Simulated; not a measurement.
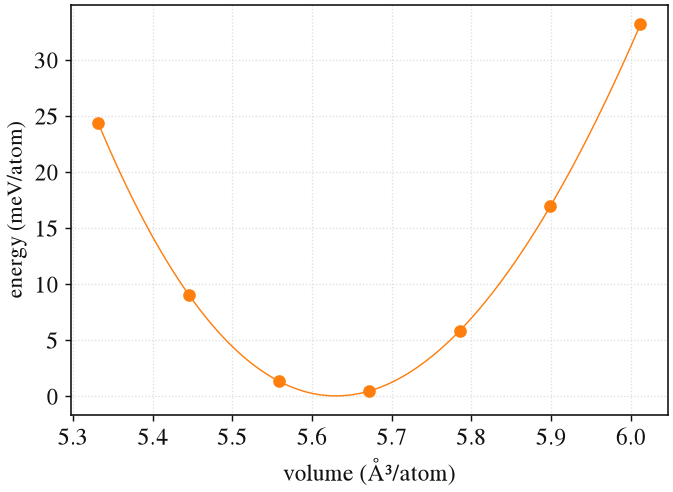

The figure shows the energy against volume.

Computed with an electronic-structure code: plane-wave DFT, no spin polarisation; energies at scaled volumes of the given cell, shape and fractions fixed, counted from the fit's minimum, third-order Birch-Murnaghan fit. Level: r2SCAN with rVV10.

Question: For which of these solids was it computed?
A. C, Fd-3m (No. 227)
B. MgO₂, Pa-3 (No. 205)
C. BAs, F-43m (No. 216)

Answer: A, C: energy from 0.44 meV/atom to 33.19 meV/atom, V0 5.63 Å³/atom, B0 454 GPa. The others give: BAs, energy from 0.01 meV/atom to 23.12 meV/atom, V0 13.61 Å³/atom, B0 143 GPa; MgO₂, energy from 0.19 meV/atom to 18.35 meV/atom, V0 9.322 Å³/atom, B0 158 GPa.

For MgO₂, limits of the calculation: shape and atomic fractions are frozen while scaling, which makes layered, chain and framework solids too stiff.

Timing: 3 timed runs behind this (inputs of 2 to 12 atoms) took 16 to 55 s of wall time each, on 2 threads of various AMD EPYC and Intel Xeon processors. The hosts were shared, and the program was a development build.
